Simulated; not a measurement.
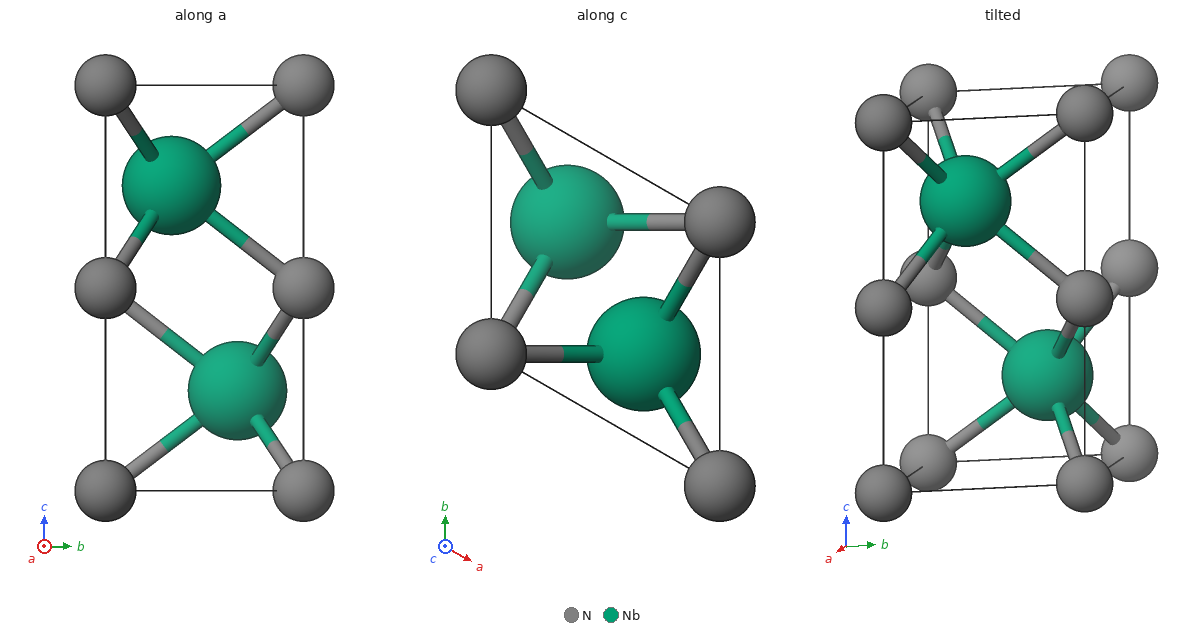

The structure above is drawn in ball-and-stick style and viewed along the a axis, along the c axis and slightly off an axis. Atoms at the boundary of the unit cell (the box) are drawn once for each face, edge or corner they touch. Cell: a = 2.969 Å, b = 2.969 Å, c = 5.265 Å, α = 90.00°, β = 90.00°, γ = 120.00°.

The formula is NbN. Strictly the space group is P-3m1 (No. 164, within 0.01 Å). It is a distorted form of a primitive hexagonal structure, space group P6_3/mmc (No. 194) within 0.25 Å: anti-NiAs type. Counting shared atoms by their share gives 2 Nb, 2 N, or 4 atoms.

Starting structure: a structure listed in the Materials Project, with elements exchanged, so it need not be a known form of the compound. The cell was then strained or its atoms displaced on purpose. It was run through an electronic-structure code as a DFT input.

At this level of theory the cell isn't at rest (compressed, at 24 GPa and force components up to 0.7 eV/Å), so its distances can differ from those at equilibrium, the more so the softer the solid.

Timing: the PBE single point behind this (4 atoms in its input) took 12 s (wall time) on one thread (processor not recorded). Launch command: `dft run input.yaml --threads 1 --pin off --max-ram 1331MiB --backend cpu --events-out ev --progress --plain --runs-dir out`. The program was a development build.
